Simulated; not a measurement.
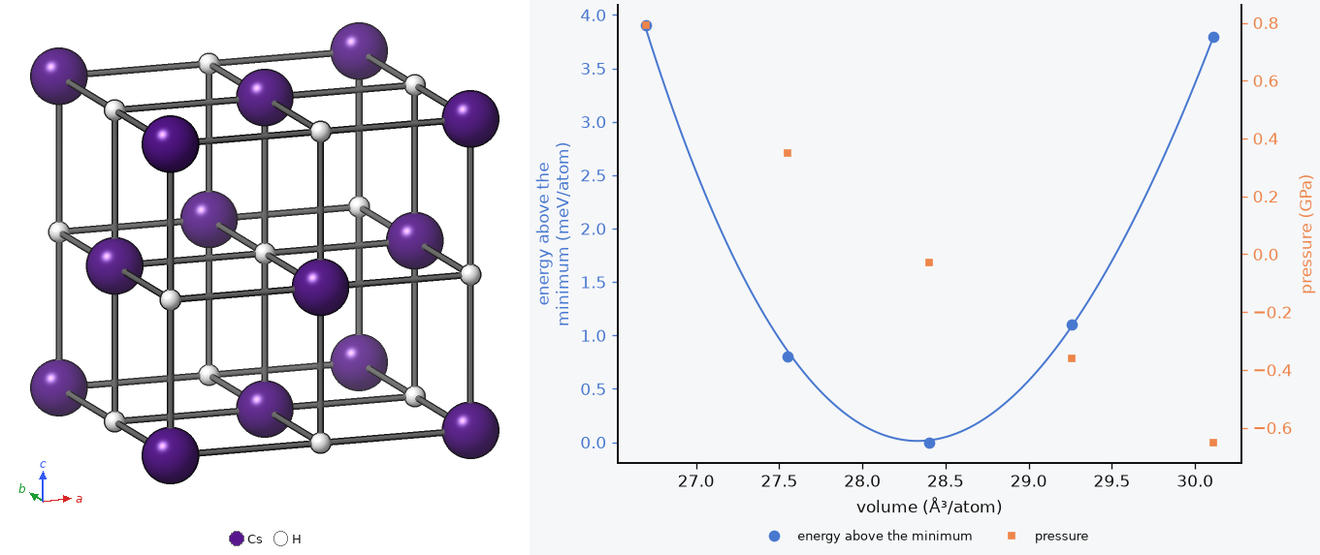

How it was computed, with an electronic-structure code: third-order Birch-Murnaghan fit to density functional energies at scaled volumes of the given relaxed cell, shape and atoms relaxed at each volume (as far as symmetry leaves them free); energies count from the fitted minimum; plane waves with PAW datasets, Γ-centred k mesh. Level: LDA, no spin polarisation.

wave cutoff 420 eV; k mesh 8×8×8; occupations Gaussian; smearing width 0.02 eV.

The given structure:
```
Cs H
1.0
     0.00000    3.05112    3.05112
     3.05112    0.00000    3.05112
     3.05112    3.05112    0.00000
Cs H
1 1
Direct
  0.00000 0.00000 0.00000
  0.50000 0.50000 0.50000
```

Energy above the minimum and pressure against volume for CsH, space group Fm-3m (No. 225). The conventional cell is drawn beside the plot.

A third-order Birch–Murnaghan fit gives V0 = 28.33 Å³/atom, B0 = 12 GPa and B′ = 3.7. The energy above the minimum is 3.9 meV/atom at volume 26.700 Å³/atom and 3.8 meV/atom at 30.108 Å³/atom; the lowest computed point is at volume 28.404 Å³/atom (0.0 meV/atom), and no other minimum shows. The pressure falls from 0.79 GPa at volume 26.700 Å³/atom to −0.65 GPa at 30.108 Å³/atom, and changes sign near 28.34 Å³/atom.

Wall times with 2 atoms in the input, where recorded: LDA single point (4 runs), 1.1 to 1.7 s each; LDA cell relaxation, 2.5 s. They ran on one thread of Arm Neoverse V1. Launch command: `dft run input.yaml --threads 1 --pin off --max-ram 2560MiB --backend cpu --events-out ev --progress --plain --runs-dir out`. This isn't a like-for-like benchmark. The hosts were shared with other jobs. The program was a development build.
